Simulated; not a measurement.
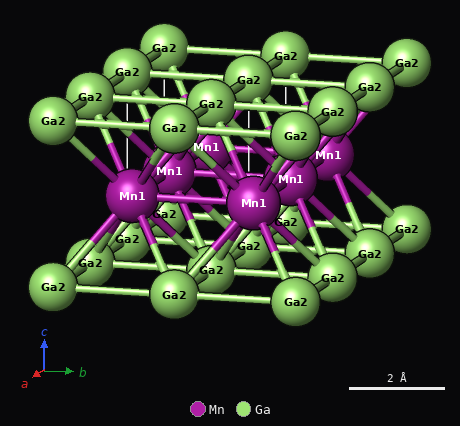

Reference structure: crystalline MnGa (set up in P4/mmm). A ball-and-stick model of the cell of the calculation, repeated 3 × 2 × 1 with one cell outlined, seen slightly off an axis.

Method: DFT PBEsol, scalar-relativistic, plane waves, PAW. Settings: plane-wave cutoff 420 eV; k-point mesh 16 × 16 × 12; occupations gaussian; smearing width 0.1 eV; collinear spin.

Now this is done to it. The crystal is put under a hydrostatic pressure of 25 GPa. Cell and atoms are relaxed at that pressure.

The input:
```yaml
crystal:
  lattice:
    - [2.5714446369, 0.0, 0.0]
    - [0.0, 2.5714446369, 0.0]
    - [0.0, 0.0, 3.3919121625]
  atoms:
    - { symbol: Mn, position: [0.5, 0.5, 0.5], spin: 2.48 }
    - { symbol: Ga, position: [0.0, 0.0, 0.0] }
basis:
  ecutwfc: 420
kpoints:
  mp_grid: { grid: [16, 16, 12] }
hamiltonian:
  xc: pbesol
scf:
  occupations: { method: gaussian, width: 0.1 }
output:
  forces: true
  stress: true
  eigenvalues: true
  populations: true
magnetization:
  spin_polarized: true
relax:
  adjacent_minimum: "off"
  f_tol: 0.008
  max_steps: 50
  cell: { stress_tol: 0.08, p_target: 25.0 }
```

Command:
```bash
dft run input.yaml --threads 1 --pin off --max-ram 1331MiB --backend cpu --events-out ev --progress --plain --runs-dir out
```

**What does the calculation give for the changed structure?**

The drawn cell changes as follows: a = b 2.672 → 2.589 Å (−3.1 %), c 3.576 → 3.364 Å (−5.9 %); the volume changes by −11.7 %. No atom moves by more than 0.005 Å relative to the cell. Some distances before and after: Ga–Mn 2.601 → 2.486 Å, Mn–Mn 2.672 → 2.589 Å, Ga–Ga 2.672 → 2.589 Å. The space group stays P4/mmm (No. 123). It costs 103 meV per atom. The pressure goes from 0.0 to 25.0 GPa. The absolute magnetisation per cell goes from 2.64 to 2.32 μB (net moment 2.42 and 2.18 μB). It is metallic before and after.

The changed structure in the same view:

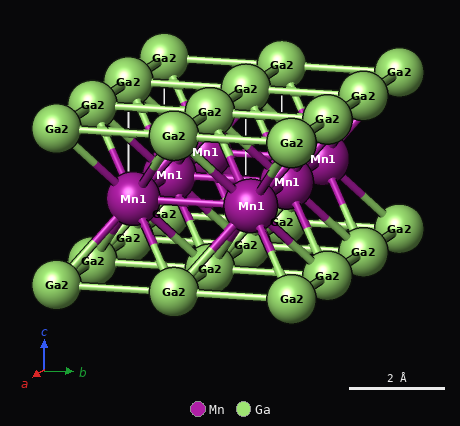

Cost: of two of the runs behind this (inputs of 2 atoms), the shorter took 1.9 min of wall time and the longer 2.1 min, on one thread (processor not recorded). Of these: PBEsol cell relaxation, 2.1 min. The program was a development build.
